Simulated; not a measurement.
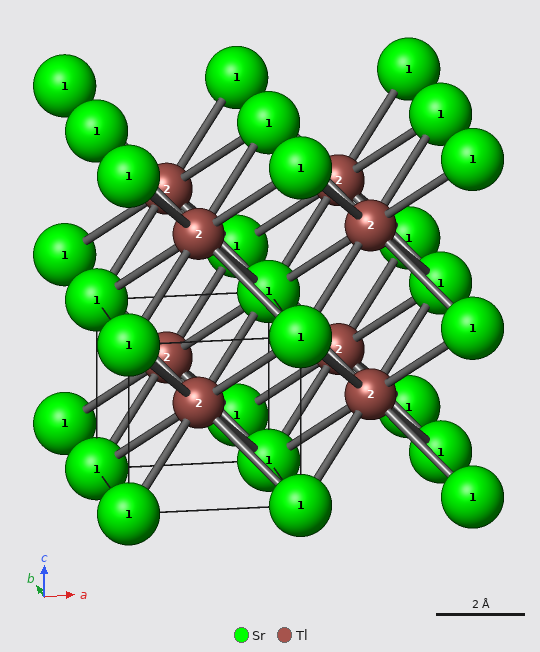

This is a crystal of SrTl (set up in Pm-3m). A ball-and-stick model of the cell of the calculation, repeated 2 × 2 × 2 with one cell outlined, seen slightly off an axis.

The calculation used DFT PBEsol, scalar-relativistic, plane waves, PAW. Settings: plane-wave cutoff 420 eV; k-point mesh 10 × 10 × 10; occupations gaussian; smearing width 0.1 eV; no spin polarisation.

The variant: All lengths are scaled by +1.0 % (volume +3.0 %), the atoms keeping their fractional coordinates. No relaxation follows.

Question: What is the effect?

Answer: The energy rises by 2.6 meV per atom. Pressure: 0.0 GPa before, −0.8 GPa after. All forces vanish by symmetry. Among the bonded contacts that change: Sr–Tl 3.483 → 3.517 Å. The space group stays Pm-3m (No. 221).

Wall time of the runs with 2 atoms in the input: PBEsol single point, 3.2 s on one thread of Arm Neoverse V2; PBEsol cell relaxation, 16 s on one thread of Arm Neoverse V1. This isn't a like-for-like benchmark. The hosts were shared, and the program was a development build.
